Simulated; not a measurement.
**Geometry relaxation, with input and output: CuSi11O24 (part 1 of 4)**

The run: geometry relaxation of CuSi11O24 (defect cell, 36 atoms in the cell). Method and program: DFT PBE, scalar-relativistic, plane waves, PAW, spin-polarised.

The structure derives from a Materials Project entry. It belongs to a series of runs on one base structure; here: Cu on a Si site (c), charge +0, atoms relaxed at the host's cell. Figures and captions count atoms from 1; the log counts them from 0 in places.

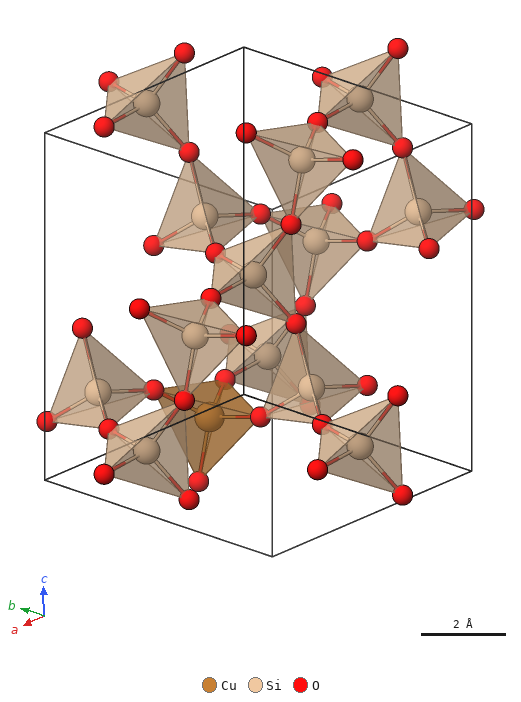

**Figure 1.** The structure as given in the input (polyhedral view of the cell of the calculation, seen at an oblique angle; polyhedra are completed across the faces of the cell). An atom can appear more than once, as a periodic image.

### Results in brief

```tsv
quantity	value
outcome	converged
electrons treated	207
free energy	−27267.8262 eV
Fermi energy	2.323 eV
gap on the k-point mesh	0.39 eV
net moment of the cell	3.00 μB
integrated absolute moment	3.10 μB
final volume	504.28 Å³
largest force (length of the vector) at the end	0.020 eV/Å
hardware	4 threads of Arm Neoverse V2, 24 GiB of memory available, shared host
wall time	4.3 min (CPU time 17 min)
peak memory	1.7 GiB
```

### Remarks

Semilocal DFT without U tends to delocalise the d electrons of such compounds and to underestimate the gap.

### Input file
```yaml
crystal:
  lattice:
    - [-2.552688964, -4.4213869816, 5.5850467967]
    - [-2.552688964, -4.4213869816, -5.5850467967]
    - [7.6580668921, -4.4213869816, 0.0]
  atoms:
    - { symbol: Cu, position: [0.7916666667, 0.4583333333, 0.25], spin: 2.0 }
    - { symbol: Si, position: [0.5416666667, 0.2083333333, 0.75] }
    - { symbol: Si, position: [0.2916666667, 0.9583333333, 0.25] }
    - { symbol: Si, position: [0.0416666667, 0.7083333333, 0.75] }
    - { symbol: Si, position: [0.8333333333, 0.1666666667, 0.5] }
    - { symbol: Si, position: [0.5833333333, 0.9166666667, 0.0] }
    - { symbol: Si, position: [0.3333333333, 0.6666666667, 0.5] }
    - { symbol: Si, position: [0.0833333333, 0.4166666667, 0.0] }
    - { symbol: Si, position: [0.125, 0.125, 0.75] }
    - { symbol: Si, position: [0.875, 0.875, 0.25] }
    - { symbol: Si, position: [0.625, 0.625, 0.75] }
    - { symbol: Si, position: [0.375, 0.375, 0.25] }
    - { symbol: O, position: [0.8226814438, 0.9893481104, 0.3959901486] }
    - { symbol: O, position: [0.5726814438, 0.7393481104, 0.8959901486] }
    - { symbol: O, position: [0.3226814438, 0.4893481104, 0.3959901486] }
    - { symbol: O, position: [0.0726814438, 0.2393481104, 0.8959901486] }
    - { symbol: O, position: [0.6560147771, 0.1560147771, 0.6040098514] }
    - { symbol: O, position: [0.4060147771, 0.9060147771, 0.1040098514] }
    - { symbol: O, position: [0.1560147771, 0.6560147771, 0.6040098514] }
    - { symbol: O, position: [0.9060147771, 0.4060147771, 0.1040098514] }
    - { symbol: O, position: [0.5833333333, 0.4166666667, 0.7919802972] }
    - { symbol: O, position: [0.3333333333, 0.1666666667, 0.2919802972] }
    - { symbol: O, position: [0.0833333333, 0.9166666667, 0.7919802972] }
    - { symbol: O, position: [0.8333333333, 0.6666666667, 0.2919802972] }
    - { symbol: O, position: [0.0106518896, 0.1773185562, 0.6040098514] }
    - { symbol: O, position: [0.7606518896, 0.9273185562, 0.1040098514] }
    - { symbol: O, position: [0.5106518896, 0.6773185562, 0.6040098514] }
    - { symbol: O, position: [0.2606518896, 0.4273185562, 0.1040098514] }
    - { symbol: O, position: [0.8439852229, 0.3439852229, 0.3959901486] }
    - { symbol: O, position: [0.5939852229, 0.0939852229, 0.8959901486] }
    - { symbol: O, position: [0.3439852229, 0.8439852229, 0.3959901486] }
    - { symbol: O, position: [0.0939852229, 0.5939852229, 0.8959901486] }
    - { symbol: O, position: [0.5833333333, 0.4166666667, 0.2080197028] }
    - { symbol: O, position: [0.3333333333, 0.1666666667, 0.7080197028] }
    - { symbol: O, position: [0.0833333333, 0.9166666667, 0.2080197028] }
    - { symbol: O, position: [0.8333333333, 0.6666666667, 0.7080197028] }
  host:
    lattice:
      - [5.105377928, 0.0, 0.0]
      - [-2.552688964, 4.4213869816, 0.0]
      - [0.0, 0.0, 5.5850467967]
    atoms:
      - { symbol: Si, position: [0.0, 0.5, 0.3333333333] }
      - { symbol: Si, position: [0.5, 0.5, 0.6666666667] }
      - { symbol: Si, position: [0.5, 0.0, 0.0] }
      - { symbol: O, position: [0.5839605944, 0.7919802972, 0.8333333333] }
      - { symbol: O, position: [0.7919802972, 0.5839605944, 0.5] }
      - { symbol: O, position: [0.7919802972, 0.2080197028, 0.1666666667] }
      - { symbol: O, position: [0.4160394056, 0.2080197028, 0.8333333333] }
      - { symbol: O, position: [0.2080197028, 0.4160394056, 0.5] }
      - { symbol: O, position: [0.2080197028, 0.7919802972, 0.1666666667] }
basis:
  ecutwfc: 420
  xc_grid: 2
kpoints:
  mp_grid: { grid: [2, 2, 2], shift: [0.5, 0.5, 0.5] }
hamiltonian:
  xc: pbe
scf:
  occupations: { method: gaussian, width: 0.01 }
output:
  forces: true
  stress: false
  eigenvalues: true
  populations: true
  charged_corrections: { defect_position: [0.79166667, 0.45833333, 0.25] }
  write_density: true
  write_potential: true
  elf: true
  volumetric_format: npy
magnetization:
  spin_polarized: true
relax:
  adjacent_minimum: "off"
  f_tol: 0.025
  max_steps: 45
```

Command:
```bash
dft run input.yaml --threads 4 --pin off --max-ram 10240MiB --backend cpu --events-out ev --progress --plain --runs-dir out
```

### What the program printed
```
Engine: dft, aarch64-unknown-linux-gnu
Pseudopotentials: kind: paw
Pseudopotential: Cu, paw, valence charge 19, recommended cutoff 420 eV (normal), Cu.paw
Pseudopotential: Si, paw, valence charge 4, recommended cutoff 420 eV (normal), Si.paw
Pseudopotential: O, paw, valence charge 6, recommended cutoff 420 eV (normal), O.paw
Functional definition: PBE
  parameter kappa = 0.804
  parameter beta = 0.06672455060314922
  exchange = pbe_x(kappa = kappa, mu = beta*pi^2/3)
  correlation = pbe_c(beta = beta)
Crystal: 36 atoms, lattice volume = 504.282 Å³
Basis set: ecut = 420 eV, 9827 PW (Γ), exchange–correlation on 108×108×120 points (8 copies of the dense FFT grid, shifted against one another)
Bands: 141, of which v1, the nominal top of the filled ones, is band 104 counted from 1 (103 counted from 0)
Symmetry: 2 space group operations
Space group: C2 (ITA 5), of the structure as read, at distance tolerance 8.0e-5 Å
Magnetic group: BNS 5.13 (UNI 20), of the structure as read, at distance tolerance 8.0e-5 Å
k-points: 3 of 8 (time reversal used)
Non-local potential: Cu, projectors of the file, l = 0: 3, l = 1: 2, l = 2: 3, l = 3: 1
Non-local potential: Si, projectors of the file, l = 0: 2, l = 1: 2, l = 2: 2
Non-local potential: O, projectors of the file, l = 0: 2, l = 1: 2, l = 2: 1
PAW form: soft (Blöchl's): semilocal exchange-correlation on the pseudo side does not see the compensation charge
PAW one-centre angular grid: Cu, 590 points (default); XC on 64 Gauss nodes
PAW one-centre angular grid: Si, 110 points (default); XC on 64 Gauss nodes
PAW one-centre angular grid: O, 110 points (default); XC on 64 Gauss nodes
Initial density: superposition of atomic densities (chi_scale 0.1, normalization cell, long waves kept (reshape's long-wave potential 0.46 eV rms))
Starting moments: Σ|m| = 2 μB on 1 of 36 sites
Initial wavefunctions: pseudopotential atomic-orbital guess
Functional: x = pbe(κ = 0.804, μ = 0.2195149727645171), c = pbe(β = 0.06672455060314922)
SCF iter   1: F=—  HF=-27285.976905 eV  |F-HF|=—  |Δ(HF+E_count)|=         —  Δρ=9.69e-2 (↑5.81e-2 ↓9.69e-2)  dr2=1.17e2  dr2_m=8.46e0  M=0.259 μB ∫|m|=0.323 μB  β_m=0.30  ethr=3.10e-3  ⟨swp⟩=6.0  Hψ=3612  notcnv=0  defer=77
preconditioner: auto → Kerker (q_TF=auto, 2.352 Å⁻¹)  [metal: Δε(μ)=0.014 eV  Ē_g=17.483 eV  σ=0.010 eV  W_gap=0.50  n_scr=108 (ndim 8)  ℏωp=23.3 eV  f_vac=0.060  D(μ)=40.93/eV (n_scr^D=486)]
spin=Collinear: Kerker preconditioning applied to the charge; magnetization (m = ρ↑ − ρ↓) channel mixes plain (no charge-response kernel on spin).
SCF iter   2: F=—  HF=-27271.737171 eV  |F-HF|=—  |Δ(HF+E_count)|=    1.42e1  Δρ=4.91e-2 (↑4.06e-2 ↓4.91e-2)  dr2=3.06e1  dr2_m=8.67e-1  M=3.000 μB ∫|m|=3.007 μB  β_m=1.00  ethr=3.10e-3  ⟨swp⟩=4.7  Hψ=1912  notcnv=0  defer=188
preconditioner: auto → Resta (q_TF=auto, 2.352 Å⁻¹)  ε∞=2.9  [insulator: Δε(μ)=0.260 eV  Ē_g=16.794 eV  σ=0.010 eV  W_gap=1.00  n_scr=108 (ndim 8)  ℏωp=23.3 eV  f_vac=0.056  D(μ)=0.00/eV (n_scr^D=0)  ε∞_Penn≈2.9]
spin=Collinear: Resta preconditioning applied to the charge; magnetization (m = ρ↑ − ρ↓) channel mixes plain (no charge-response kernel on spin).
SCF iter   3: F=—  HF=-27266.772085 eV  |F-HF|=—  |Δ(HF+E_count)|=    4.97e0  Δρ=4.54e-2 (↑2.10e-2 ↓4.54e-2)  dr2=1.36e1  dr2_m=2.83e0  M=3.000 μB ∫|m|=3.029 μB  β_m=0.30  ethr=3.10e-3  ⟨swp⟩=2.7  Hψ=1636  notcnv=0  defer=199
SCF iter   4: F=—  HF=-27265.430223 eV  |F-HF|=—  |Δ(HF+E_count)|=    1.34e0  Δρ=1.53e-2 (↑1.53e-2 ↓1.39e-2)  dr2=2.39e0  dr2_m=3.13e-2  M=3.000 μB ∫|m|=3.047 μB  β_m=0.30  ethr=3.10e-3  ⟨swp⟩=2.7  Hψ=1397  notcnv=0  defer=191
SCF iter   5: F=—  HF=-27265.473997 eV  |F-HF|=—  |Δ(HF+E_count)|=   4.38e-2  Δρ=9.63e-3 (↑9.63e-3 ↓8.92e-3)  dr2=9.36e-1  dr2_m=3.90e-2  M=3.000 μB ∫|m|=3.047 μB  β_m=0.30  ethr=1.15e-3  ⟨swp⟩=2.0  Hψ=1154  notcnv=0  defer=191
SCF iter   6: F=—  HF=-27265.642532 eV  |F-HF|=—  |Δ(HF+E_count)|=   1.69e-1  Δρ=5.08e-3 (↑2.60e-3 ↓5.08e-3)  dr2=2.18e-1  dr2_m=1.77e-2  M=3.000 μB ∫|m|=3.052 μB  β_m=1.00  ethr=4.52e-4  ⟨swp⟩=2.5  Hψ=1377  notcnv=0  defer=199
SCF iter   7: F=—  HF=-27265.654001 eV  |F-HF|=—  |Δ(HF+E_count)|=   1.15e-2  Δρ=2.25e-3 (↑2.25e-3 ↓1.24e-3)  dr2=4.46e-2  dr2_m=4.79e-3  M=3.000 μB ∫|m|=3.056 μB  β_m=0.30  ethr=1.05e-4  ⟨swp⟩=2.0  Hψ=833  notcnv=0  defer=199
SCF iter   8: F=—  HF=-27265.676572 eV  |F-HF|=—  |Δ(HF+E_count)|=   2.26e-2  Δρ=2.16e-3 (↑1.23e-3 ↓2.16e-3)  dr2=6.42e-3  dr2_m=1.23e-2  M=3.000 μB ∫|m|=3.058 μB  β_m=0.30  ethr=2.16e-5  ⟨swp⟩=2.5  Hψ=1081  notcnv=0  defer=199
SCF iter   9: F=—  HF=-27265.687171 eV  |F-HF|=—  |Δ(HF+E_count)|=   1.06e-2  Δρ=1.62e-3 (↑8.83e-4 ↓1.62e-3)  dr2=3.43e-3  dr2_m=6.82e-3  M=3.000 μB ∫|m|=3.060 μB  β_m=0.30  ethr=3.10e-6  ⟨swp⟩=2.5  Hψ=1353  notcnv=0  defer=199
SCF iter  10: F=—  HF=-27265.692311 eV  |F-HF|=—  |Δ(HF+E_count)|=   5.14e-3  Δρ=1.09e-3 (↑6.49e-4 ↓1.09e-3)  dr2=1.58e-3  dr2_m=3.31e-3  M=3.000 μB ∫|m|=3.061 μB  β_m=0.30  ethr=1.66e-6  ⟨swp⟩=2.0  Hψ=1165  notcnv=0  defer=199
SCF iter  11: F=—  HF=-27265.694321 eV  |F-HF|=—  |Δ(HF+E_count)|=   2.01e-3  Δρ=5.85e-4 (↑4.46e-4 ↓5.85e-4)  dr2=2.21e-4  dr2_m=1.20e-3  M=3.000 μB ∫|m|=3.062 μB  β_m=1.00  ethr=7.64e-7  ⟨swp⟩=2.0  Hψ=968  notcnv=0  defer=199
SCF iter  12: F=—  HF=-27265.695711 eV  |F-HF|=—  |Δ(HF+E_count)|=   1.39e-3  Δρ=8.86e-5 (↑8.86e-5 ↓8.28e-5)  dr2=2.14e-5  dr2_m=2.82e-5  M=3.000 μB ∫|m|=3.065 μB  β_m=1.00  ethr=1.07e-7  ⟨swp⟩=2.0  Hψ=1277  notcnv=0  defer=199
SCF iter  13: F=—  HF=-27265.696100 eV  |F-HF|=—  |Δ(HF+E_count)|=   3.89e-4  Δρ=1.06e-4 (↑2.28e-5 ↓1.06e-4)  dr2=4.00e-5  dr2_m=1.41e-5  M=3.000 μB ∫|m|=3.065 μB  β_m=1.00  ethr=7.55e-9  ⟨swp⟩=22.3  Hψ=9914  notcnv=0
SCF iter  14: F=—  HF=-27265.696317 eV  |F-HF|=—  |Δ(HF+E_count)|=   2.17e-4  Δρ=3.62e-5 (↑3.62e-5 ↓2.56e-5)  dr2=1.17e-5  dr2_m=7.90e-7  M=3.000 μB ∫|m|=3.065 μB  β_m=0.30  ethr=7.55e-9  ⟨swp⟩=10.3  Hψ=6454  notcnv=0
SCF iter  15: F=—  HF=-27265.696456 eV  |F-HF|=—  |Δ(HF+E_count)|=   1.39e-4  Δρ=3.77e-5 (↑1.81e-5 ↓3.77e-5)  dr2=2.73e-6  dr2_m=3.21e-6  M=3.000 μB ∫|m|=3.066 μB  β_m=0.30  ethr=5.66e-9  ⟨swp⟩=12.2  Hψ=7274  notcnv=0
Mixer restart at iter 15: flushing history
spin-set hold released at iteration 15 (site moments contracting): the magnetisation degrees of freedom join the quasi-Newton model from the next iteration; the mixer history was flushed
SCF iter  16: F=—  HF=-27265.696526 eV  |F-HF|=—  |Δ(HF+E_count)|=   6.99e-5  Δρ=3.28e-5 (↑1.97e-5 ↓3.28e-5)  dr2=6.85e-6  dr2_m=1.33e-6  M=3.000 μB ∫|m|=3.066 μB  β_m=0.65  ethr=1.32e-9  ⟨swp⟩=11.7  Hψ=6188  notcnv=0
SCF iter  17: F=—  HF=-27265.696610 eV  |F-HF|=—  |Δ(HF+E_count)|=   8.47e-5  Δρ=1.55e-4 (↑3.09e-5 ↓1.55e-4)  dr2=1.21e-4  dr2_m=1.98e-5  M=3.000 μB ∫|m|=3.066 μB  β_m=0.53  ethr=1.32e-9  ⟨swp⟩=12.5  Hψ=7682  notcnv=0
SCF iter  18: F=-27265.696598 eV  HF=-27265.696599 eV  |F-HF|=1.28e-6  |Δ(HF+E_count)|=   1.09e-5  Δρ=2.04e-5 (↑7.92e-6 ↓2.04e-5)  dr2=1.49e-6  dr2_m=7.05e-7  M=3.000 μB ∫|m|=3.066 μB  ethr=1.32e-9  ⟨swp⟩=9.2  Hψ=6555  notcnv=0
SCF 1 converged in 18 iterations: F = -27265.696598 eV  dr2 = 1.49e-6
  greatest PAW one-centre occupation: 1.000 electrons in one spin orbital (limit 2), on the Cu atom at site 0 (counted from 0), in its partial waves of l = 0
relax step   1: F+E_penalty+E_count = -27265.69659803 eV  Δ(F+E_penalty+E_count) = +0.000e0 eV  max|allowed force component| = 4.984e0 eV/Å  Δτ_max = 0.0000 Å  (18 SCF iters, dr2 threshold 1.56e-5 eV, accepted)
Initial density: handed on by an earlier stage of this run
Starting moments: Σ|m| = 2 μB on 1 of 36 sites; this step starts from the density that it was given
Initial wavefunctions: those handed on with the density
iter 1 solved again at ethr=1.16e-4 eV; its pass at ethr=3.10e-3 eV (dr2=2.40e-1 eV) is discarded
SCF iter   1: F=—  HF=-27266.863559 eV  |F-HF|=—  |Δ(HF+E_count)|=         —  Δρ=7.22e-3 (↑3.90e-3 ↓7.22e-3)  dr2=2.50e-1  dr2_m=6.08e-2  M=3.000 μB ∫|m|=3.075 μB  β_m=0.30  ethr=1.16e-4  ⟨swp⟩=1.7  Hψ=2765  notcnv=0  defer=199
preconditioner: auto → Resta (q_TF=auto, 2.352 Å⁻¹)  ε∞=3.1  [insulator: Δε(μ)=0.422 eV  Ē_g=16.251 eV  σ=0.010 eV  W_gap=1.00  n_scr=108 (ndim 8)  ℏωp=23.3 eV  f_vac=0.212  D(μ)=0.00/eV (n_scr^D=0)  ε∞_Penn≈3.1]
spin=Collinear: Resta preconditioning applied to the charge; magnetization (m = ρ↑ − ρ↓) channel mixes plain (no charge-response kernel on spin).
SCF iter   2: F=—  HF=-27266.850344 eV  |F-HF|=—  |Δ(HF+E_count)|=   1.32e-2  Δρ=4.00e-3 (↑2.86e-3 ↓4.00e-3)  dr2=1.31e-1  dr2_m=1.47e-2  M=3.000 μB ∫|m|=3.076 μB  β_m=0.28  ethr=1.16e-4  ⟨swp⟩=2.0  Hψ=1285  notcnv=0  defer=199
SCF iter   3: F=—  HF=-27266.838821 eV  |F-HF|=—  |Δ(HF+E_count)|=   1.15e-2  Δρ=3.51e-3 (↑2.13e-3 ↓3.51e-3)  dr2=5.86e-2  dr2_m=1.65e-2  M=3.000 μB ∫|m|=3.076 μB  β_m=0.34  ethr=6.32e-5  ⟨swp⟩=2.0  Hψ=1602  notcnv=0  defer=199
SCF iter   4: F=—  HF=-27266.834784 eV  |F-HF|=—  |Δ(HF+E_count)|=   4.04e-3  Δρ=1.49e-3 (↑1.07e-3 ↓1.49e-3)  dr2=1.19e-2  dr2_m=3.17e-3  M=3.000 μB ∫|m|=3.078 μB  β_m=0.38  ethr=2.83e-5  ⟨swp⟩=2.0  Hψ=823  notcnv=0  defer=199
SCF iter   5: F=—  HF=-27266.834727 eV  |F-HF|=—  |Δ(HF+E_count)|=   5.65e-5  Δρ=3.42e-4 (↑2.80e-4 ↓3.42e-4)  dr2=7.76e-4  dr2_m=1.66e-4  M=3.000 μB ∫|m|=3.079 μB  β_m=0.63  ethr=5.74e-6  ⟨swp⟩=2.2  Hψ=1158  notcnv=0  defer=199
SCF iter   6: F=—  HF=-27266.834971 eV  |F-HF|=—  |Δ(HF+E_count)|=   2.44e-4  Δρ=1.05e-4 (↑7.24e-5 ↓1.05e-4)  dr2=1.24e-4  dr2_m=9.31e-6  M=3.000 μB ∫|m|=3.080 μB  β_m=0.57  ethr=3.75e-7  ⟨swp⟩=2.0  Hψ=1166  notcnv=0  defer=199
SCF iter   7: F=-27266.834940 eV  HF=-27266.834975 eV  |F-HF|=3.48e-5  |Δ(HF+E_count)|=   3.61e-6  Δρ=7.12e-5 (↑2.41e-5 ↓7.12e-5)  dr2=4.92e-5  dr2_m=3.92e-6  M=3.000 μB ∫|m|=3.080 μB  ethr=4.83e-8  ⟨swp⟩=19.2  Hψ=8475  notcnv=0
SCF 2 converged in 7 iterations: F = -27266.834940 eV  dr2 = 4.92e-5
[... from here on the iterations of each SCF are left out, up to the last one ...]
relax step   2: F+E_penalty+E_count = -27266.83493996 eV  Δ(F+E_penalty+E_count) = -1.138e0 eV  max|allowed force component| = 2.585e0 eV/Å  Δτ_max = 0.0658 Å  (7 SCF iters, dr2 threshold 1.00e-4 eV, accepted)
[... from here on the SCF iterations and repeated set-up lines of each step are left out, up to the last step ...]
SCF 3 converged in 7 iterations: F = -27267.428312 eV  dr2 = 4.80e-5
relax step   3: F+E_penalty+E_count = -27267.42831201 eV  Δ(F+E_penalty+E_count) = -5.934e-1 eV  max|allowed force component| = 1.134e0 eV/Å  Δτ_max = 0.1130 Å  (7 SCF iters, dr2 threshold 1.00e-4 eV, accepted)
SCF 4 converged in 8 iterations: F = -27267.680139 eV  dr2 = 9.74e-6
relax step   4: F+E_penalty+E_count = -27267.68013852 eV  Δ(F+E_penalty+E_count) = -2.518e-1 eV  max|allowed force component| = 9.207e-1 eV/Å  Δτ_max = 0.1799 Å  (8 SCF iters, dr2 threshold 1.00e-4 eV, accepted)
SCF 5 converged in 6 iterations: F = -27267.722433 eV  dr2 = 1.86e-5
```
